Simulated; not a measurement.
Here is a crystal structure:

```
Sr Ti O
1.0
     3.90500    0.00000    0.00000
     0.00000    3.90500    0.00000
     0.00000    0.00000    3.90500
Sr Ti O
1 1 3
Direct
  0.00000 0.00000 0.00000
  0.50000 0.50000 0.50000
  0.00000 0.50000 0.50000
  0.50000 0.00000 0.50000
  0.50000 0.50000 0.00000
```

Summarise the structure in words.

Chemical formula SrTiO₃. The symmetry is that of Pm-3m (No. 221), on a primitive cubic lattice. Prototype: cubic perovskite. With Z = 1, the cell contains 1 Sr, 1 Ti, 3 O. Around each Sr lie twelve O in a cuboctahedral arrangement at 2.76 Å. Ti is coordinated by six O in an octahedral arrangement at 1.95 Å. The O atoms are each bonded to four Sr and two Ti in a distorted octahedral arrangement (2.76 Å to Sr, 1.95 Å to Ti). The bonds build a three-dimensional framework.

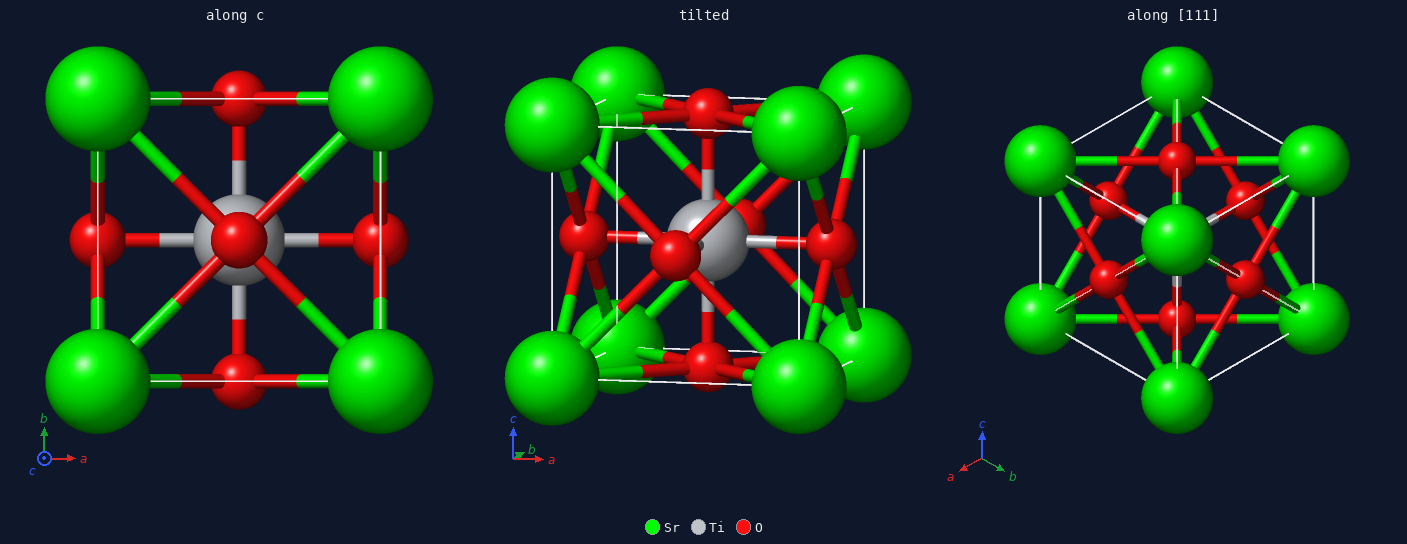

Structure drawing (ball-and-stick), viewed along the c axis, slightly off an axis and along [111]. The frame is the conventional unit cell; atoms at its boundary are shown with their periodic copies. Colours: strontium green, titanium light grey, oxygen red.

The starting point was a structure as deposited in the Crystallography Open Database. Earlier steps of the study may have refined or changed the cell and positions. It was the input of a calculation with the program.

At this level of theory the cell isn't at rest (compressed, at 4 GPa), so its distances can differ from those at equilibrium, the more so the softer the solid.

Time and hardware: the run behind this (5 atoms in its input) took 21 s (wall time) on 2 threads of Arm Neoverse V1, with a peak memory of 0.4 GiB. Launch command: `dft run input.yaml --threads 2 --pin off --max-ram 6144MiB --backend cpu --events-out ev --progress --plain --runs-dir out`. The host was shared, so the time is rough. The program was a development build.
